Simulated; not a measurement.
The calculation's input:

```
crystal:
  lattice:
    - [-2.8115, 2.8115, 4.529]
    - [2.8115, -2.8115, 4.529]
    - [2.8115, 2.8115, -4.529]
  atoms:
    - { symbol: In, position: [0.0, 0.0, 0.0] }
    - { symbol: P, position: [0.25, 0.75, 0.5] }
    - { symbol: S, position: [0.3691, 0.4359, 0.5446] }
    - { symbol: S, position: [0.5641, 0.1087, 0.9332] }
    - { symbol: S, position: [0.8913, 0.8245, 0.4554] }
    - { symbol: S, position: [0.1755, 0.6309, 0.0668] }
basis:
  ecutwfc: 420
kpoints:
  mp_grid: { grid: [8, 8, 8] }
hamiltonian:
  xc: pbe
scf:
  occupations: { method: gaussian, width: 0.02 }
output:
  forces: true
  stress: true
  eigenvalues: true
  write_density: true
  write_potential: true
  elf: true
  volumetric_format: npy
relax:
  adjacent_minimum: "off"
  f_tol: 0.005
  max_steps: 80
  cell: { stress_tol: 0.05 }
```

Command:

```sh
dft run input.yaml --threads 1 --pin off --max-ram 2560MiB --backend cpu --events-out ev --progress --plain --runs-dir out
```

Below, planes, directions and counts refer to the conventional cell (a = 5.85 Å, b = 5.85 Å, c = 9.16 Å, α = 90.00°, β = 90.00°, γ = 90.00°).

The fields are those of the relaxed geometry.

Space group I-4.

Level of theory: DFT PBE, scalar-relativistic, plane waves, PAW.

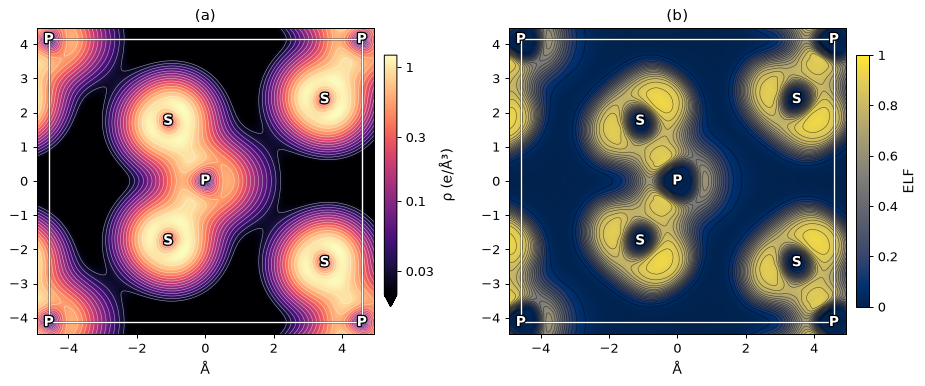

InPS4. (a) valence charge density (pseudo); (b) electron localisation function on the (110) plane of the conventional cell.

In a PAW calculation such maps are meaningful between the atoms, not at the nuclei.

What do the fields say about this system?

Answer. The section cuts through P and S sites. P–S (2.06 Å): ρ at the midpoint is about 1 e/Å³; the ELF peaks at about 0.90 between the atoms; localised, covalent bonding. Between the atoms the lowest density in this plane is 0.006 e/Å³. The ELF also peaks beside S, away from the bonds: lone-pair regions.

Does the calculation give a band gap?

Answer. It is gapped, with a Kohn–Sham gap of 2.3 eV at the computed k-points (the band edges may lie off the mesh, which would make the gap smaller).

The PBE cell relaxation behind this (6 atoms in its input) needed 2.5 min of wall time on one thread of Intel Xeon Platinum 8488C (Sapphire Rapids). The host was shared, so the time is rough. The program was a development build.
